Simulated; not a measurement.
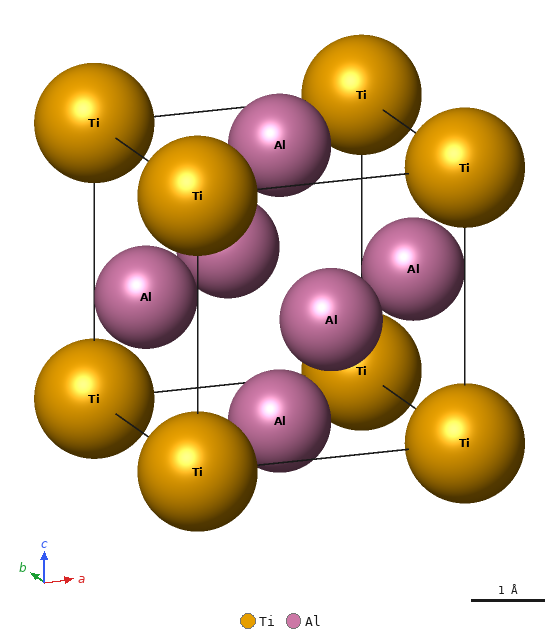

This is a symmetric starting cell of TiAl$_{3}$. A spheres-only model of the cell of the calculation, seen slightly off an axis.

All numbers below come from DFT r2SCAN, scalar-relativistic, plane waves, PAW. (plane-wave cutoff 500 eV; k-point mesh 10 × 10 × 10; occupations gaussian; smearing width 0.1 eV; no spin polarisation)

The variant: All lengths are scaled by +0.5 % (volume +1.6 %), the atoms keeping their fractional coordinates. No relaxation follows. The starting cell wasn't computed here and needn't be at equilibrium, so the pressure needn't be due to the change alone.

Input
```yaml
crystal:
  lattice:
    - [3.9762802972, 0.0, 0.0]
    - [0.0, 3.9762802972, 0.0]
    - [0.0, 0.0, 3.9762802972]
  atoms:
    - { symbol: Ti, position: [0.0, 0.0, 0.0] }
    - { symbol: Al, position: [0.5, 0.5, 0.0] }
    - { symbol: Al, position: [0.5, 0.0, 0.5] }
    - { symbol: Al, position: [0.0, 0.5, 0.5] }
basis:
  ecutwfc: 500
kpoints:
  mp_grid: { grid: [10, 10, 10] }
hamiltonian:
  xc: r2scan
scf:
  occupations: { method: gaussian, width: 0.1 }
output:
  forces: true
  stress: true
  eigenvalues: true
```

Q: What does the calculation give for the changed structure?

A: The pressure is −1.8 GPa (not all of it need come from the change, since the unchanged cell can be under pressure at this level too). All forces vanish by symmetry. Some distances before and after: Al–Ti 2.797 → 2.812 Å, Al–Al 2.797 → 2.812 Å. The space group stays Pm-3m (No. 221).

The r2SCAN single point behind this (4 atoms in its input) needed 6.7 s of wall time on one thread (processor not recorded). The program was a development build.
